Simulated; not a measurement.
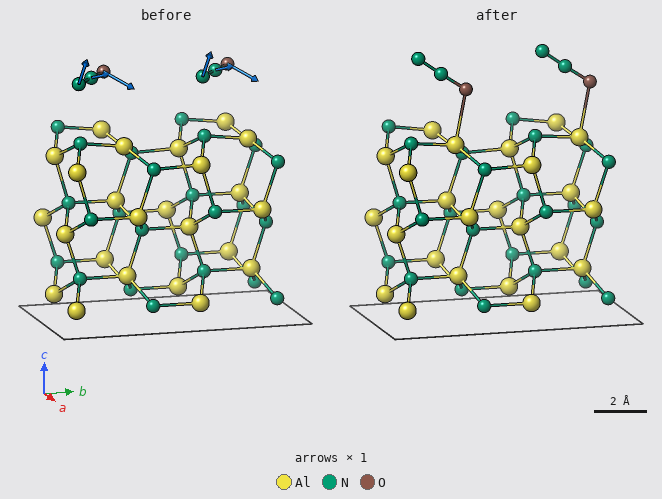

The structure of a slab of composition Al12N14O (cut from the P6_3mc phase) before (left) and after (right) a constrained relaxation, at one scale. The blue arrows give the displacements, at their true length.

The picture is a ball-and-stick view of the 1 × 2 repeat of the cell, outlined in the plane, without the vacuum (origin shifted), seen slightly off an axis.

Case: 1 N2O a cell, flat, over a bridge Al-N site. The slab is the (1 0 0) face of AlN with N2O on it. 12 atoms are held fixed.

Computed with DFT PBE+D3(BJ), scalar-relativistic, plane waves, PAW. (plane-wave cutoff 420 eV; k-point mesh 3 × 3 × 1; occupations gaussian; smearing width 0.05 eV; no spin polarisation; dipole correction; atoms relaxed in a fixed cell; force threshold 0.04 eV/Å; at most 100 steps)

Summarise the run.

Answer. Over 12 geometry steps the energy falls by 0.940 eV per cell of the calculation. Largest force component left free by the constraints: 6.1 eV/Å at the start, 0.008 eV/Å at the end. The atom that moves furthest is the O atom (1.55 Å at 70° to the normal (−c side)). By element the largest moves are O 1.55 Å, N 1.24 Å, Al 0.05 Å. The cell doesn't change. Near-neighbour distances that change, for instance: Al–O 3.003 → 2.214 Å, N–N 1.230 → 1.127 Å, Al–N 1.769 → 1.783 Å, Al–N 1.834 → 1.846 Å. New near contacts form: Al–O (3.00 → 2.21 Å). Cost: 4.6 min on 2 threads of Arm Neoverse V2, with other jobs on the host, peak memory 1.1 GiB.

Limits of the set-up: the periodic images lie only 5.0 Å apart, so the values are limited by the cell's size.
